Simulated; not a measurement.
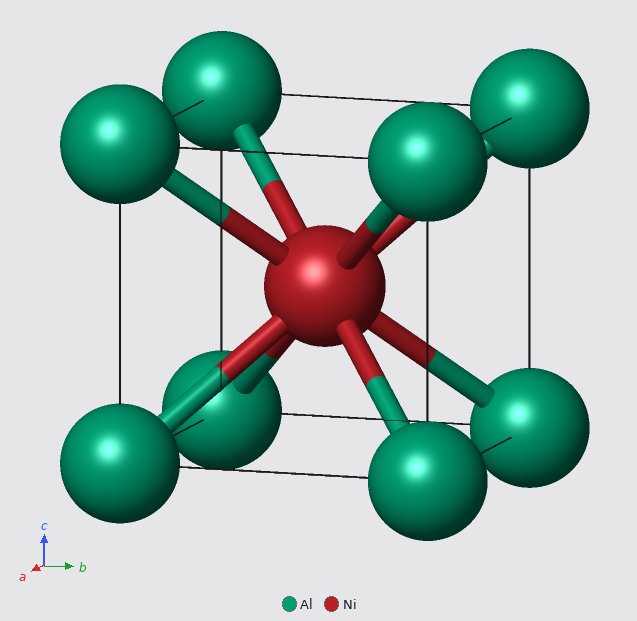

Drawn in the ball-and-stick manner and seen slightly off an axis. The conventional unit cell is outlined; an atom on or near a face, edge or corner is repeated at each equivalent position. Cell: a = 2.89 Å, b = 2.89 Å, c = 2.89 Å, α = 90.00°, β = 90.00°, γ = 90.00°.

Origin of the cell: a structure as deposited in the Crystallography Open Database. Earlier steps of the study may have refined or changed the cell and positions. A calculation with the program used it as input.

What is this?

Formula: AlNi. The atoms follow space group Pm-3m (No. 221); the Bravais lattice is primitive cubic. Among the common structure types it is caesium chloride (CsCl, B2) type. The cell comprises 1 formula unit: 1 Al, 1 Ni. Around each Al lie eight Ni in a cubic arrangement at about 2.5 Å. Ni sits among eight Al in a cubic arrangement at about 2.5 Å. The bonds build a three-dimensional framework.

The numbers come from an electronic-structure code, DFT PBE, scalar-relativistic, plane waves, PAW, using plane waves up to 420 eV, 14×14×14 k-mesh, Gaussian smearing of 0.1 eV, no spin polarisation (a spin-restricted run, not always the ground state).

Predict the gap.

No gap: in this calculation bands cross the Fermi level.

What are the atomic charges by Bader's partition?

Al +1.67 e; Ni -1.67 e.

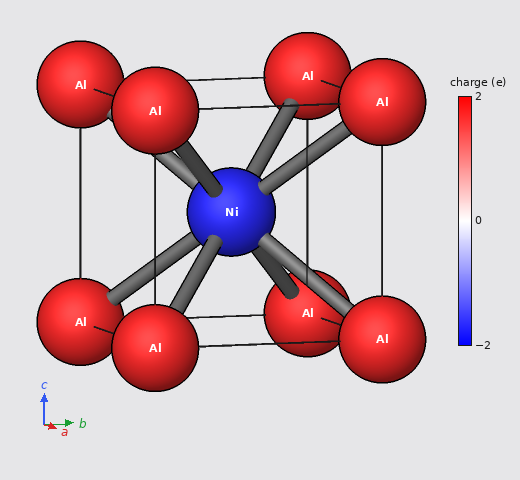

The atoms coloured by those charges. The run's cell of 2 atoms is drawn.

Is this an equilibrium geometry for the method given?

Yes. All forces vanish to within 0.01 eV/Å. The pressure is 0.0 GPa, close to zero.

Time and hardware: a run of the PBE single point behind this (2 atoms in its input) took 23 s of wall time on one thread of Intel Xeon Platinum 8375C (Ice Lake). Command: `dft run input.yaml --threads 1 --pin off --max-ram 2560MiB --backend cpu --events-out ev --progress --plain --runs-dir out`. The host was shared, so the time is rough. The program was a development build.
